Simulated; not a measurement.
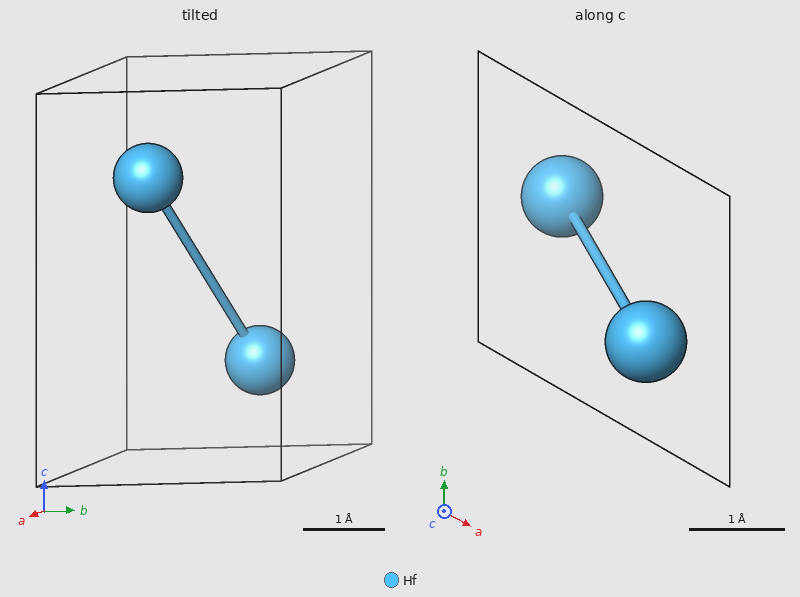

The figure gives a ball-and-stick picture of the atoms, viewed slightly off an axis and along the c axis. The box is the simulation cell; atoms on or close to its faces, edges and corners are drawn wherever they repeat.

Here is the input:
```yaml
crystal:
  lattice:
    - [3.0892255198, 0.0, 0.0]
    - [-1.5446127599, 2.6753477782, 0.0]
    - [0.0, 0.0, 4.963623764]
  atoms:
    - { symbol: Hf, position: [0.3333333333, 0.6666666667, 0.25] }
    - { symbol: Hf, position: [0.6666666667, 0.3333333333, 0.75] }
basis:
  ecutwfc: 420
kpoints:
  mp_grid: { grid: [15, 15, 8] }
hamiltonian:
  xc: pbe
scf:
  occupations: { method: gaussian, width: 0.1 }
output:
  forces: true
  stress: true
  eigenvalues: true
  populations: true
  write_density: true
  write_potential: true
  elf: true
  volumetric_format: npy
```
Run as:
```sh
dft run input.yaml --threads 1 --pin off --max-ram 1331MiB --backend cpu --events-out ev --progress --plain --runs-dir out
```

Computational set-up: DFT PBE, scalar-relativistic, plane waves, PAW, a kinetic-energy cutoff of 420 eV, a 15×15×8 mesh of k-points, Gaussian smearing of 0.1 eV, no spin polarisation.

**Predict the gap.**

No gap: in this calculation bands cross the Fermi level.

**State the hydrostatic pressure.**

The computed pressure is 11.8 GPa (compressed: it would expand). The stress isn't hydrostatic: its largest component is 12.4 GPa in size.

The cell started as a structure as deposited in the Crystallography Open Database. The cell was then strained or its atoms displaced on purpose. A calculation with the program used it as input.

At this level of theory the cell isn't at rest (compressed, at 12 GPa), so its distances can differ from those at equilibrium, the more so the softer the solid.

Timing: the PBE single point behind this (2 atoms in its input) took 12 s of wall time on one thread (processor not recorded). The program was a development build.
